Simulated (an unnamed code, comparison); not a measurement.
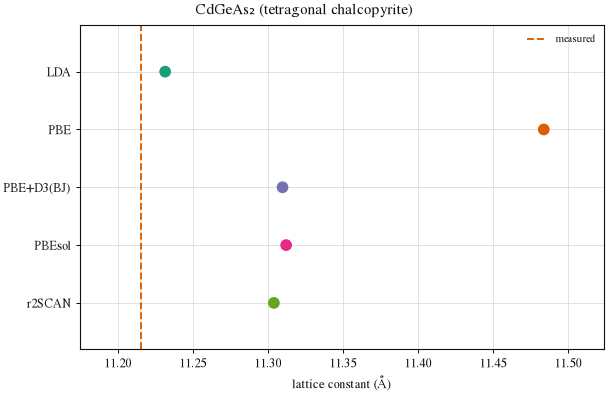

The figure shows the lattice constant c (I-42d, standard setting) by several levels of theory beside the measured value for CdGeAs₂ (tetragonal chalcopyrite), space group I-42d (No. 122).

Method: density functional and related methods for the ideal system with static nuclei, beside a published experiment (unnamed code).

The measurement: high-resolution XRD, Rietveld refinement; undoped vertical Bridgman crystal.

Settings: LDA: 420 eV, k mesh 8×8×8, own relaxed cell; PBE: 420 eV, k mesh 8×8×8, own relaxed cell; PBE+D3(BJ): 420 eV, k mesh 8×8×8, own relaxed cell; PBEsol: 420 eV, k mesh 8×8×8, own relaxed cell; r2SCAN: 500 eV, k mesh 8×8×8, own relaxed cell.

> What is the measured value?

The measured value is 11.2153 ± 0.0003 Å.

> Which level comes nearest, and how far is each from the measurement?

Nearest: LDA. From nearest to farthest: LDA 11.23 (+0.1 %); r2SCAN 11.30 (+0.8 %); PBE+D3(BJ) 11.31 (+0.8 %); PBEsol 11.31 (+0.9 %); PBE 11.48 (+2.4 %) (values in Å).

> Do the levels err to one side?

All levels lie above the measurement.

Caveats: about the measurement and the calculation: same lattice constant of the same chalcopyrite phase; measured presumably at room temperature, computed with static nuclei.

Timing: 8 of the runs behind this (unnamed code; inputs of 8 atoms) needed 2.6 s to 4.8 min of wall time each (median 2.3 min), on 4 to 8 threads of various Arm Neoverse and Intel Xeon processors. Of these: PBE single point, 2.6 s on 8 threads; r2SCAN cell relaxation, 4.8 min on 4 threads. This isn't a like-for-like benchmark. The hosts were shared, and the unnamed code was a development build.
